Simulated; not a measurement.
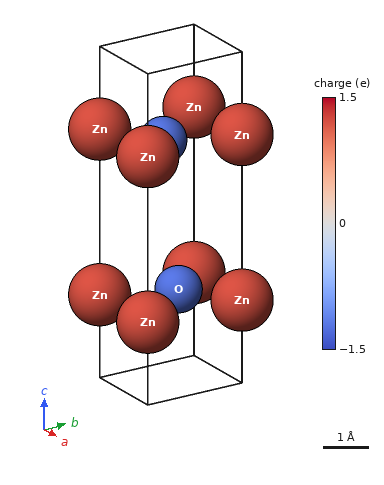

We look at a spheres-only model of the crystal slightly off an axis. The wireframe shows the simulation cell. The atoms of this ZnO cell are coloured by their Bader charge.

All computed values are from DFT PBE, scalar-relativistic, plane waves, PAW. Settings: wavefunction cutoff 420 eV, a 12×12×4 mesh of k-points, Gaussian smearing of 0.02 eV, no spin polarisation.

**Which way does the charge move?**

Most positive: Zn; most negative: O. Charges: about Zn +1.2 e; O -1.2 e.

The structure was taken from a structure listed in the Materials Project. Earlier steps of the study, as a rule a relaxation of our own, may have changed the cell and positions, so they can lie some per cent off the listed ones. A calculation with the program used it as input.

Time and hardware: a run of the PBE single point behind this (4 atoms in its input) needed 2.4 min of wall time on one thread of Intel Xeon at 2.5 GHz (Skylake/Cascade Lake), with a peak memory of 0.45 GiB. The host was shared, and the program was a development build.
